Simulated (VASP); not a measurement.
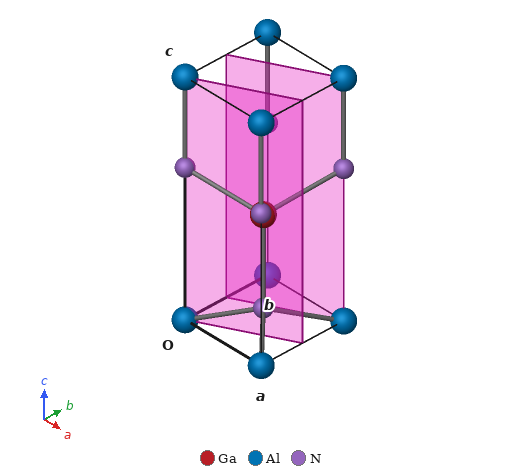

Every member of one family of equally spaced planes, hx + ky + lz = a whole number, that cuts the unit cell is shaded (one member passes through the origin O). Crystal: AlGaN2, the geometry relaxed with VASP Kohn-Sham DFT of a periodic cell, LDA, VASP PAW LDA potentials, recommended (VASP). Geometry calculated from the standardised cell; symmetry tolerance 0.002 Å.

a = 3.122 Å, b = 3.122 Å, c = 5.059 Å, α = 90.00°, β = 90.00°, γ = 120.00°.

**What are the Miller indices?**

(1 −2 0), in four indices (1 −2 1 0); the opposite sign names the same planes. The member next to the origin meets the axes a at 1, b at −1/2, c never.

**What is the spacing?**

d = 1.561 Å.

**Which atoms of the cell lie in these planes (within 0.03 Å)?**

The Ga atom, the Al atom, all 2 N.

**The space group is P3m1 (No. 156). How many reflections hkl are equivalent to this one (itself included), and does it occur?**

6 reflections are equivalent in the Laue class -3m. The space group allows the reflection.

Timing: the LDA cell relaxation behind this (4 atoms in its input) took 64 s (wall time) on 2 MPI ranks of Intel Xeon Platinum 8259CL (Skylake/Cascade Lake). Command: `mpirun -np 2 vasp_std > vasp.out`. The host was shared, so the time is rough.
